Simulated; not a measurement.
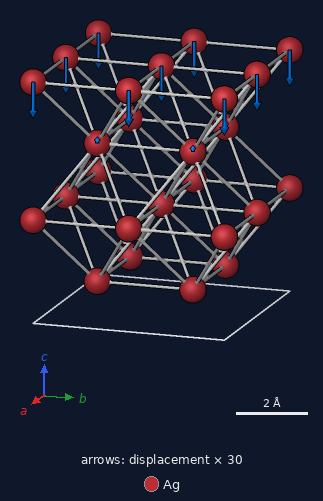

A constrained relaxation of a slab of composition Ag (cut from the Fm-3m phase). The starting structure is drawn; blue arrows show the displacements, magnified 30 times.

A ball-and-stick model of the 2 × 2 repeat of the cell, outlined in the plane, without the vacuum, seen slightly off an axis.

Case: clean slab, lower half held. The slab is the (1 0 0) face of Ag. 2 atoms are held fixed.

These are results of DFT PBEsol, scalar-relativistic, plane waves, PAW, not measurements. Set-up: plane-wave cutoff 420 eV; k-point mesh 10 × 10 × 1; occupations gaussian; smearing width 0.1 eV; no spin polarisation; dipole correction; atoms relaxed in a fixed cell; force threshold 0.03 eV/Å; at most 70 steps.

What did the optimiser do to the structure, and how much energy did it gain?

The atom that moves furthest is an Ag atom (0.036 Å along the normal (−c)). The cell doesn't change. Near-neighbour distances that change, for instance: Ag–Ag 2.867 → 2.837 Å. Over 2 geometry steps the energy falls by 3.1 meV per cell of the calculation. Largest force component left free by the constraints: 0.16 eV/Å at the start, 0.001 eV/Å at the end. Cost: 12 s on 2 threads of Intel(R) Xeon(R) 6975P-C (Granite Rapids) (shared host), peak memory 0.5 GiB.
